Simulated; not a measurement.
System: TiRh₃, space group Pm-3m (No. 221).

Starting cell:
```cif
data_structure
_symmetry_space_group_name_H-M 'P 1'
_symmetry_Int_Tables_number 1
_cell_length_a 3.7767
_cell_length_b 3.7767
_cell_length_c 3.7767
_cell_angle_alpha 90.000
_cell_angle_beta 90.000
_cell_angle_gamma 90.000
_cell_volume 53.87
loop_
_atom_site_label
_atom_site_type_symbol
_atom_site_fract_x
_atom_site_fract_y
_atom_site_fract_z
_atom_site_occupancy
Ti1 Ti 0.00000 0.00000 0.00000 1
Rh1 Rh 0.00000 0.50000 0.50000 1
Rh2 Rh 0.50000 0.00000 0.50000 1
Rh3 Rh 0.50000 0.50000 0.00000 1
```

Computed with an electronic-structure code: harmonic phonon frequencies at the zone centre with atoms at rest in the given cell, without the long-range term of polar modes, the three translations left out, imaginary frequencies are negative; plane waves with PAW datasets, Γ-centred k mesh. Level: PBEsol, no spin polarisation.

wave cutoff 420 eV; k mesh 12×12×12; occupations Fermi–Dirac; smearing width 0.15 eV; volume relative to the relaxed cell 0.98; phonon method linear response.

What does the calculation give for the zone-centre optical phonon frequencies (the three acoustic modes are left out)?

No frequency is imaginary, so the structure is stable to these displacements (zone-boundary modes weren't tested here). The highest mode lies at 237.7 cm⁻¹. The optical modes lie at 177.8 (×3), 192.7 (×3), 237.7 (×3) cm⁻¹.

```json
{"frequency (cm⁻¹)": "177.8"}
{"frequency (cm⁻¹)": "177.8"}
{"frequency (cm⁻¹)": "177.8"}
{"frequency (cm⁻¹)": "192.7"}
{"frequency (cm⁻¹)": "192.7"}
{"frequency (cm⁻¹)": "192.7"}
{"frequency (cm⁻¹)": "237.7"}
{"frequency (cm⁻¹)": "237.7"}
{"frequency (cm⁻¹)": "237.7"}
```

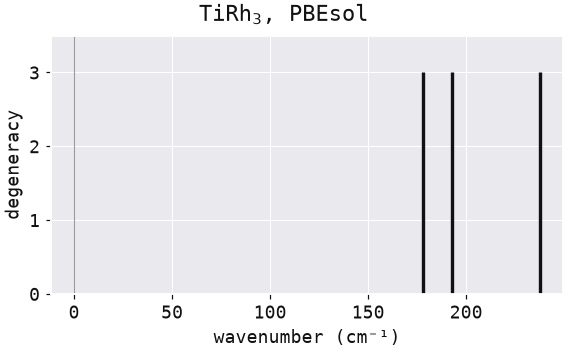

Note: metal sensitive to the k mesh.

Run time: the PBEsol phonon run behind this took 6.8 min of wall time on one thread of Arm Neoverse V1, with a peak memory of 2.1 GiB. Launch command: `dft run input.yaml --threads 1 --pin off --max-ram 3072MiB --backend cpu --events-out ev --progress --plain --runs-dir out`. The host was shared with other jobs. The program was a development build.
